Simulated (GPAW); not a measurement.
System: SiRh (space group P2_13).

Method: PAW DFT in plane waves, on a grid or in atomic orbitals, no spin polarisation; energies at scaled volumes of the given cell, shape and fractions fixed, counted from the fit's minimum, third-order Birch-Murnaghan fit (GPAW 26.7.0). All runs: no spin polarisation.

k mesh 4×4×4; occupations Fermi–Dirac; smearing width 0.05 eV; wave cutoff 600 eV.

Settings that differ: PBEsol + D3: potentials PAW-data-sets-made-by gpaw-setup-for-the-functional; PBE + D3(BJ): potentials GPAW-PAW-data-sets-(gpaw-data-1.2.1); AM05: potentials PAW-data-sets-made-by gpaw-setup-for-the-functional.

What does the calculation give for the energy against volume, with one curve for each functional? The cases: PBEsol + D3; PBE + D3(BJ); AM05.

The fitted equilibrium volumes, smallest first, are PBEsol + D3 12.604, AM05 12.806, PBE + D3(BJ) 12.858 Å³/atom. The fitted bulk moduli, smallest first, are PBE + D3(BJ) 242.2, AM05 249.4, PBEsol + D3 259.0 GPa.

PBEsol + D3:
```csv
volume (Å³/atom),energy (meV/atom)
12.09,18.26
12.35,4.35
12.61,0.00
12.86,4.14
13.12,15.82
13.38,34.18
13.63,58.46
```

PBE + D3(BJ):
```csv
volume (Å³/atom),energy (meV/atom)
12.09,38.97
12.35,16.53
12.61,3.90
12.86,0.00
13.12,3.88
13.38,14.68
13.63,31.63
```

AM05:
```csv
volume (Å³/atom),energy (meV/atom)
12.09,34.69
12.35,13.66
12.61,2.51
12.86,0.19
13.12,5.72
13.38,18.25
13.63,36.99
```

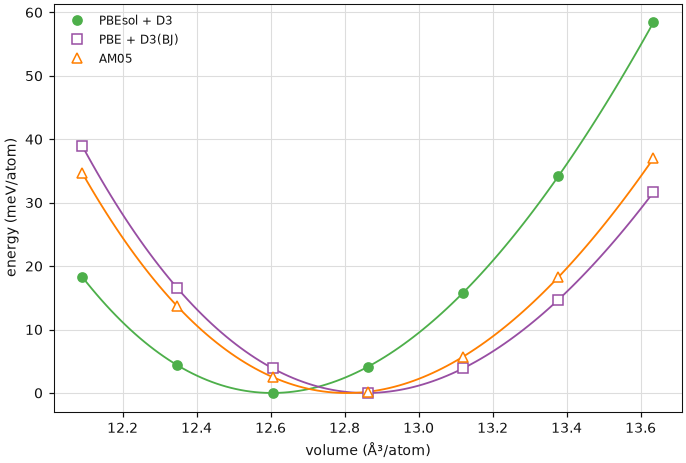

Limits of the calculation: the atomic fractions, and in a volume scan the shape, are frozen while scaling, which makes layered, chain and framework solids too stiff.

Wall time of the runs with 8 atoms in the input: PBE+D3(BJ) equation of state, 17 min; AM05 equation of state, 17 min; PBEsol+D3 equation of state, 18 min. They ran on one thread of Arm Neoverse N1. Each time covers all that its run computed. The hosts were shared with other jobs.
